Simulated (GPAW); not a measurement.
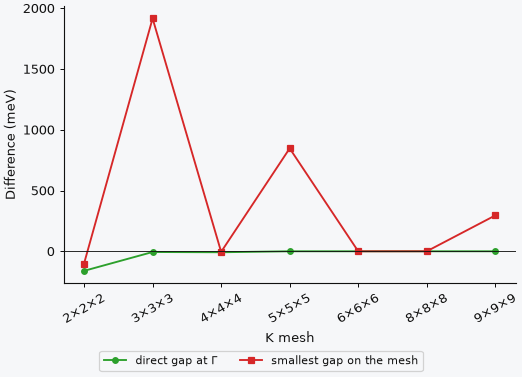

Gaps of CsCl-type TlCl, space group Pm-3m, 2 atoms in the cell (cubic a = 3.834 Å) as the k mesh is raised, all else fixed. The plot shows differences from the last run, and for the smallest gap from the finest mesh that holds both band edges. Method: PBE, GPAW PAW data sets (gpaw-data 1.2.1), no spin polarisation, no spin-orbit coupling, 600 eV cutoff, Fermi-Dirac smearing of 0.05 eV (GPAW 26.7.0).

Q: Which k mesh is enough for 10 meV?

A: The direct gap at Γ starts −161 meV from the last run and stays within 10 meV of it from 3×3×3 on. The smallest gap needs the band edges (X) on the mesh. The meshes that have them give 1.924 eV (2×2×2), 2.020 eV (4×4×4), 2.024 eV (6×6×6) and 2.025 eV (8×8×8), the last being the best value; the others give 3.940 eV (3×3×3), 2.871 eV (5×5×5) and 2.320 eV (9×9×9).

```
k mesh  direct gap at Γ (eV)  smallest gap on the mesh (eV)
 2×2×2                 9.145                          1.924
 3×3×3                 9.300                          3.940
 4×4×4                 9.298                          2.020
 5×5×5                 9.306                          2.871
 6×6×6                 9.306                          2.024
 8×8×8                 9.306                          2.025
 9×9×9                 9.306                          2.320
```

Spin-orbit coupling is left out, which matters for Tl.

Run times: 7 timed runs behind this needed 4.5 to 21 s of wall time each (median 7.8 s), on one thread of Arm Neoverse V1. The hosts were shared with other jobs, which can slow a run.
